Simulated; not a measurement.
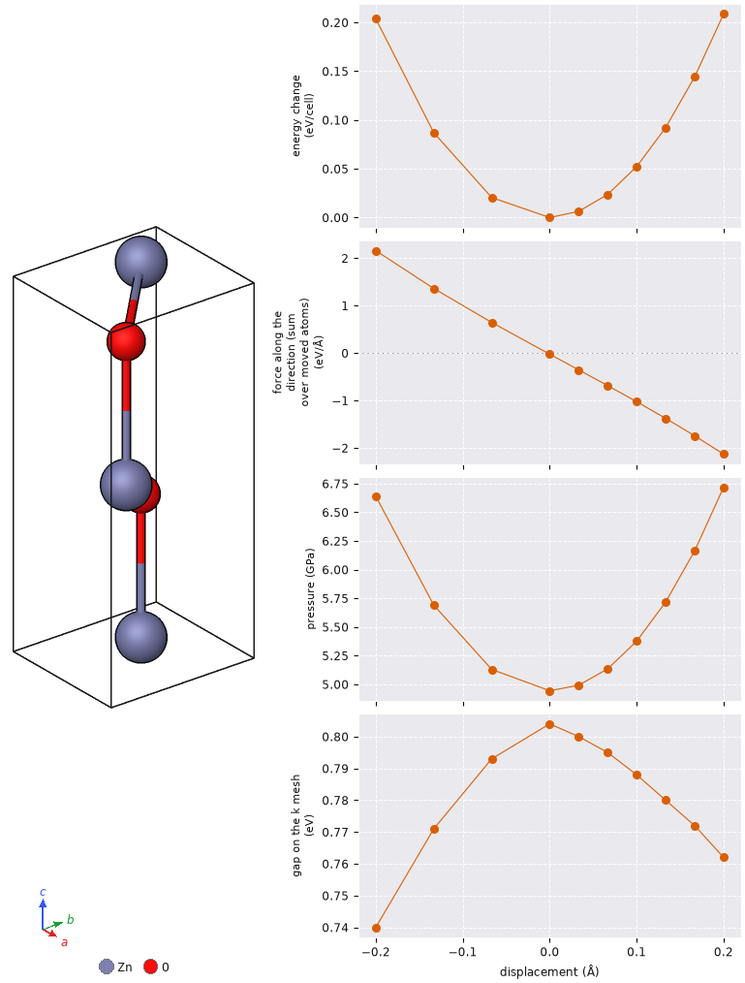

**Figure.** Energy change, force along the direction (sum over moved atoms), pressure and gap on the k mesh against displacement for ZnO, space group P6_3mc (No. 186). The cell is drawn beside the plot.

The energy rises on both sides of the starting structure, which is therefore the lowest of these points. The energy change is 0.2037 eV/cell at displacement −0.2000 Å and 0.2086 eV/cell at 0.2000 Å; the lowest computed point is at displacement 0.0000 Å (0.0000 eV/cell), and no other minimum shows. The force along the direction (sum over moved atoms) falls from 2.16 eV/Å at displacement −0.2000 Å to −2.13 eV/Å at 0.2000 Å, and changes sign near −0.003 Å. The pressure goes from 6.639 GPa at displacement −0.2000 Å to 6.718 GPa at 0.2000 Å, not monotonically, with a low of 4.944 GPa at 0.0000 Å. The gap on the k mesh stays open and runs from 0.740 eV at displacement −0.2000 Å to 0.762 eV at 0.2000 Å, with its largest value, 0.804 eV, at 0.0000 Å.

How it was computed, with an electronic-structure code: one atom of a crystal moved along a line, all else fixed, by plane-wave density functional theory with PAW datasets, free energies less that of the undisturbed cell, pressure positive in compression; scalar-relativistic. Level: PBE, no spin polarisation.

wave cutoff 420 eV; k mesh 12×12×6; occupations Gaussian; smearing width 0.05 eV; k shift (0, 0, 0) (mesh steps); start as given; moved atom 1; direction (−0.5065, −0.2924, −0.8111) (Cartesian unit vector).

The given structure:
```yaml
crystal:
  lattice:
    - [3.24940, 0.00000, 0.00000]
    - [-1.62470, 2.81406, 0.00000]
    - [0.00000, 0.00000, 5.20380]
  atoms:
    - { symbol: Zn, position: [0.33333, 0.66667, 0.00000] }
    - { symbol: Zn, position: [0.66667, 0.33333, 0.50000] }
    - { symbol: O, position: [0.33333, 0.66667, 0.38210] }
    - { symbol: O, position: [0.66667, 0.33333, 0.88210] }
```

Note: reference crystal is not relaxed.

Cost: 10 of the runs behind this (PBE single point; inputs of 4 atoms) took 5.4 to 9.7 s of wall time each (median 5.9 s), on 1 to 2 threads of AMD EPYC 7R43 (Zen 3) or Intel Xeon 6975P-C (Granite Rapids). Launch command of the longest: `dft run input.yaml --threads 1 --pin off --max-ram 2560MiB --backend cpu --events-out ev --progress --plain --runs-dir out`. The hosts were shared with other jobs. The program was a development build.
